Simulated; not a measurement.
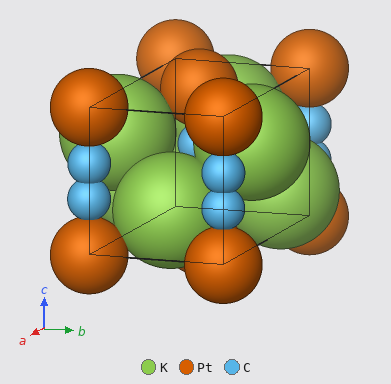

Space-filling representation of a periodic structure, projected slightly off an axis. The box is the conventional unit cell; atoms on or close to its faces, edges and corners are drawn wherever they repeat.

K₂PtC₂, space group C2/m (No. 12), a = 8.871 Å, b = 4.926 Å, c = 5.215 Å, α = 90.00°, β = 90.00°, γ = 90.00°. Origin of the cell: a structure listed in the Materials Project. The cell was then strained or its atoms displaced on purpose. A calculation with the program used it as input.

This one geometry was computed with an electronic-structure code (DFT, plane waves, PAW) at three levels of theory: r2SCAN, PBE and HSE06. It was relaxed with r2SCAN and then strained.

Q: How does the band gap change with the level of theory?

A: PBE: a gap of 0.99 eV, indirect; r2SCAN: a gap of 1.11 eV, indirect; HSE06: a gap of 1.69 eV, indirect.

Q: Collect the results in a table.

A:
| level | cutoff (eV) | k-mesh of the run's cell | gap (eV) | pressure (GPa) |
| --- | --- | --- | --- | --- |
| r2SCAN | 500 | 6×6×6 | 1.11 | 0.9 |
| PBE | 420 | 6×6×6 | 0.99 | 2.3 |
| HSE06 | 420 | 6×6×4 | 1.69 | 1.4 |

Gaps are taken on the k-mesh or band path of each run.

Wall-clock times with 5 atoms in the input: PBE single point, 3 s; r2SCAN single point, 6.9 s; HSE06 single point, 1.8 min. They ran on 4 threads of Arm Neoverse V2. This isn't a like-for-like benchmark. The hosts were shared, so the times are rough. The program was a development build.
